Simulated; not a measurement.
This input was run:

```
crystal:
  lattice:
    - [7.7377178451, 0.0, 0.0]
    - [0.0, 7.7377178451, 0.0]
    - [0.0, 0.0, 5.9471477703]
  atoms:
    - { symbol: Rb, position: [0.5, 0.5, 0.0] }
    - { symbol: Rb, position: [0.0, 0.0, 0.0] }
    - { symbol: Rb, position: [0.1845106114, 0.6845106114, 0.5] }
    - { symbol: Rb, position: [0.8154893886, 0.3154893886, 0.5] }
    - { symbol: Rb, position: [0.6845106114, 0.8154893886, 0.5] }
    - { symbol: Rb, position: [0.3154893886, 0.1845106114, 0.5] }
    - { symbol: H, position: [0.5, 0.5, 0.5] }
    - { symbol: H, position: [0.0, 0.0, 0.5] }
    - { symbol: H, position: [0.6075963393, 0.1075963393, 0.806203301] }
    - { symbol: H, position: [0.3924036607, 0.8924036607, 0.806203301] }
    - { symbol: H, position: [0.1075963393, 0.3924036607, 0.806203301] }
    - { symbol: H, position: [0.8924036607, 0.6075963393, 0.806203301] }
    - { symbol: H, position: [0.3924036607, 0.8924036607, 0.193796699] }
    - { symbol: H, position: [0.6075963393, 0.1075963393, 0.193796699] }
    - { symbol: H, position: [0.8924036607, 0.6075963393, 0.193796699] }
    - { symbol: H, position: [0.1075963393, 0.3924036607, 0.193796699] }
    - { symbol: Pt, position: [0.5, 0.0, 0.0] }
    - { symbol: Pt, position: [0.0, 0.5, 0.0] }
kpoints:
  mp_grid: { grid: [4, 4, 4] }
  band_path:
    path:
      - [[0.0, 0.0, 0.0], [0.0, 0.5, 0.0], [0.5, 0.5, 0.0], [0.0, 0.0, 0.0], [0.0, 0.0, 0.5], [0.0, 0.5, 0.5], [0.5, 0.5, 0.5], [0.0, 0.0, 0.5]]
      - [[0.0, 0.5, 0.0], [0.0, 0.5, 0.5]]
      - [[0.5, 0.5, 0.0], [0.5, 0.5, 0.5]]
    npoints: 10
hamiltonian:
  xc: pbe
scf:
  occupations: { method: fermi_dirac, width: 0.02 }
  n_extra_bands: 8
output:
  forces: true
  stress: true
  eigenvalues: true
```

System: Rb3PtH5, space group P4/mbm, 18 atoms in the cell, relaxed with r2SCAN.

Method: PBE, built-in PAW set, no spin polarisation, no spin-orbit coupling, 4×4×4 k mesh, 420 eV cutoff.

What does the calculation give for the electronic structure?

There is a gap; over the k points computed it is 2.67 eV (indirect; the smallest direct gap on the k mesh is 3.12 eV). Within the window shown, the tallest peak of the filled states lies 1.0 eV under the valence-band top, at about 21 states per eV and cell.

Spin-orbit coupling is left out, which matters for Pt. LDA, GGA and most meta-GGA functionals understate gaps. The cell comes from a database of computed structures, and whether it is the stable form of this composition wasn't checked.

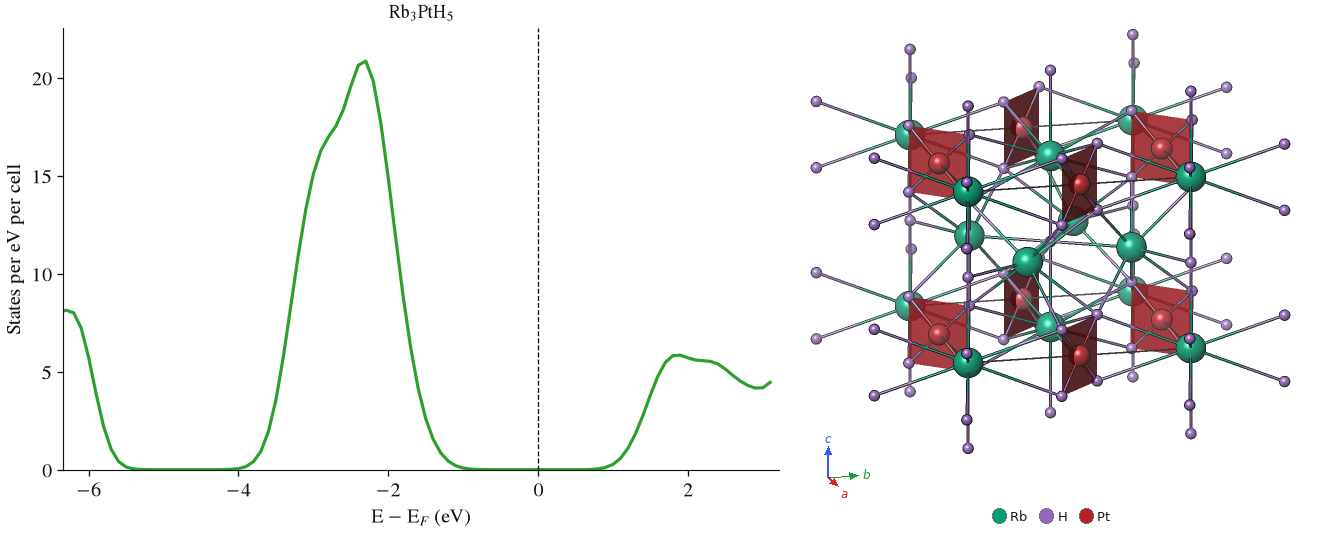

Density of states, beside the structure. Energies are counted from the Fermi level. The DOS curve is built from the levels of the k mesh with Gaussians 0.55 eV wide, which also blur the band edges; ripples of that width can come from the mesh.

Cost: the PBE band structure behind this (18 atoms in its input) took 43 s of wall time on one NVIDIA H100 GPU, with 4 threads of AMD EPYC 7R13 (Zen 3). The host was shared, so the time is rough. The program was a development build.
